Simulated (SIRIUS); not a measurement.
**A series of single points on TiAl**

System: TiAl (Pm-3m, 2 atoms in the cell).
Method: Kohn-Sham DFT of a periodic cell, PBEsol, dojo-sr-pbesol-0.4.1-standard, no spin polarisation (SIRIUS 7.12.0).

The 7 runs differ only in the geometry, by an even scaling of the cell at fixed fractional positions. The structure derives from a Materials Project entry.

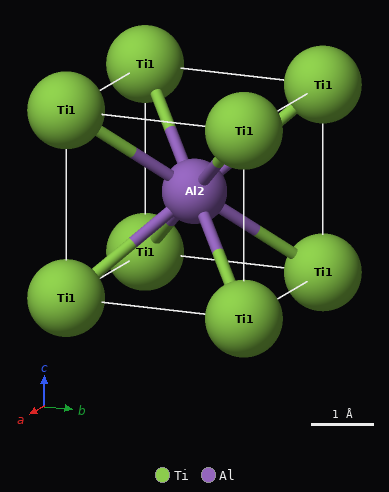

Figure 1. The structure of run 4 (ball-and-stick view of the cell of the calculation, seen slightly off an axis; atoms are numbered from 1 in the order of the input).

**Input of run 4**
```
{
  "control": {
    "processing_unit": "cpu",
    "verbosity": 2,
    "num_bands_to_print": 14,
    "print_forces": true,
    "print_stress": true
  },
  "parameters": {
    "electronic_structure_method": "pseudopotential",
    "xc_functionals": ["XC_GGA_X_PBE_SOL", "XC_GGA_C_PBE_SOL"],
    "gk_cutoff": 9.2,
    "pw_cutoff": 18.4,
    "ngridk": [8, 8, 8],
    "shiftk": [0, 0, 0],
    "smearing": "fermi_dirac",
    "smearing_width": 0.0018374661,
    "num_bands": 14,
    "num_mag_dims": 0,
    "num_dft_iter": 100,
    "energy_tol": 1e-08,
    "density_tol": 1e-06
  },
  "iterative_solver": {
    "type": "davidson",
    "min_tolerance": 1e-10
  },
  "mixer": {
    "type": "anderson",
    "beta": 0.7,
    "max_history": 8
  },
  "settings": {
    "tol_ne": 1e-10,
    "pseudo_grid_cutoff": 6.5
  },
  "unit_cell": {
    "lattice_vectors": [
      [1.0, 0.0, 0.0],
      [0.0, 1.0, 0.0],
      [0.0, 0.0, 1.0]
    ],
    "lattice_vectors_scale": 6.0075602927,
    "atom_coordinate_units": "lattice",
    "atom_types": ["Ti", "Al"],
    "atom_files": {
      "Al": "Al.json",
      "Ti": "Ti.json"
    },
    "atoms": {
      "Ti": [
        [0.0, 0.0, 0.0]
      ],
      "Al": [
        [0.5, 0.5, 0.5]
      ]
    }
  }
}
```

Command:
```bash
upf_to_json Al.upf
upf_to_json Ti.upf
OMP_NUM_THREADS=1 sirius.scf --input=sirius.json --output=out.json --task=0
```

Lattice vectors (Å) and fractional positions of run 4:
```
   3.179064    0.000000    0.000000
   0.000000    3.179064    0.000000
   0.000000    0.000000    3.179064
Ti  0.000000  0.000000  0.000000
Al  0.500000  0.500000  0.500000
```

Run 2 has the same physical settings and fractional positions; its lattice vectors (Å) are:
```
   3.136098    0.000000    0.000000
   0.000000    3.136098    0.000000
   0.000000    0.000000    3.136098
```

**Results, with one run withheld**

| run | volume per atom (Å³) | free energy per atom, from the lowest run given (meV) | pressure (GPa) |
| --- | --- | --- | --- |
| 1 | 15.101 | 9.91 | 5.23 |
| 2 | 15.422 | ? | ? |
| 3 | 15.743 | 0.00 | −0.12 |
| 4 | 16.065 | 2.57 | −2.42 |
| 5 | 16.386 | 9.51 | −4.49 |
| 6 | 16.707 | 20.41 | −6.36 |
| 7 | 17.028 | 34.88 | −8.05 |

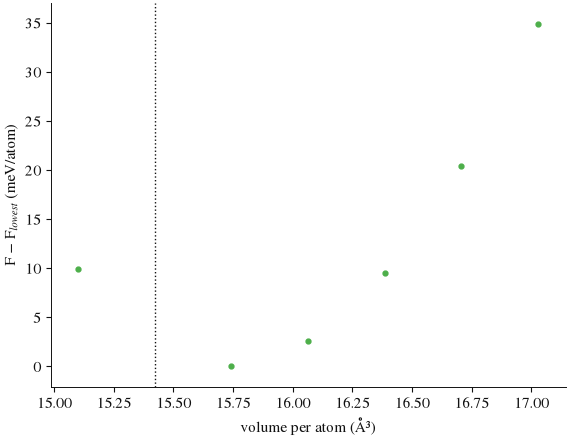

Figure 2. Free energy per atom of the runs given; the dotted line marks run 2.

What should run 2 give?

A cubic polynomial in V^(−2/3) (the Birch–Murnaghan form), fitted to the 6 runs given, misses them by under 0.01 meV per atom. With x = V^(−2/3) − 0.15651 Å⁻², it reads F = 4.0107 − 2882.4 x + 5.1739e+05 x² − 90698 x³ (meV per atom). At run 2 it gives 2.28 meV per atom, and the run itself gives 2.27. The slope of the fit gives a pressure −dF/dV of 2.43 GPa there, and the run prints 2.42 GPa. The fit has its minimum at 15.728 Å³ per atom, where V d²F/dV² gives 119 GPa: the bulk modulus at this level, since symmetry fixes the shape and the positions.

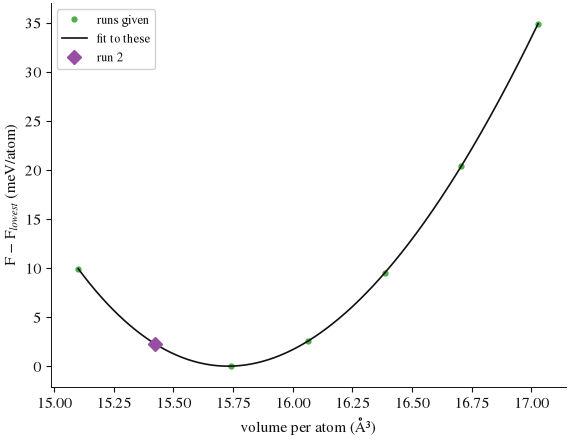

Figure 3. The fit and the withheld run.

**Some lines of the output (run 2)**
```
[...]
[find] Efermi                         :       0.43749930
[find] Total energy                   :     -61.63995851 (Ha),    -123.27991702 (Ry)
[find] Free energy (E-TS)             :     -61.64077417 (Ha),    -123.28154835 (Ry)
[find] Efermi                         :       0.43750908
[find] Total energy                   :     -61.63995849 (Ha),    -123.27991698 (Ry)
[find] Free energy (E-TS)             :     -61.64077418 (Ha),    -123.28154836 (Ry)
[find] Efermi                         :       0.43751408
[find] Efermi                         :       0.43751579
[find] Total energy                   :     -61.63995849 (Ha),    -123.27991699 (Ry)
[find] Free energy (E-TS)             :     -61.64077418 (Ha),    -123.28154837 (Ry)
[find] Efermi                         :       0.43751495
[find] Total energy                   :     -61.63995850 (Ha),    -123.27991700 (Ry)
[find] Efermi                         :       0.43751350
[find] Efermi                         :       0.43751317
```

Run times: 7 timed runs behind this (PBEsol single point; inputs of 2 atoms) took 52 to 85 s of wall time each (median 61 s), on one thread of Intel Xeon Platinum 8175M (Skylake/Cascade Lake). The hosts were shared with other jobs, which can slow a run.
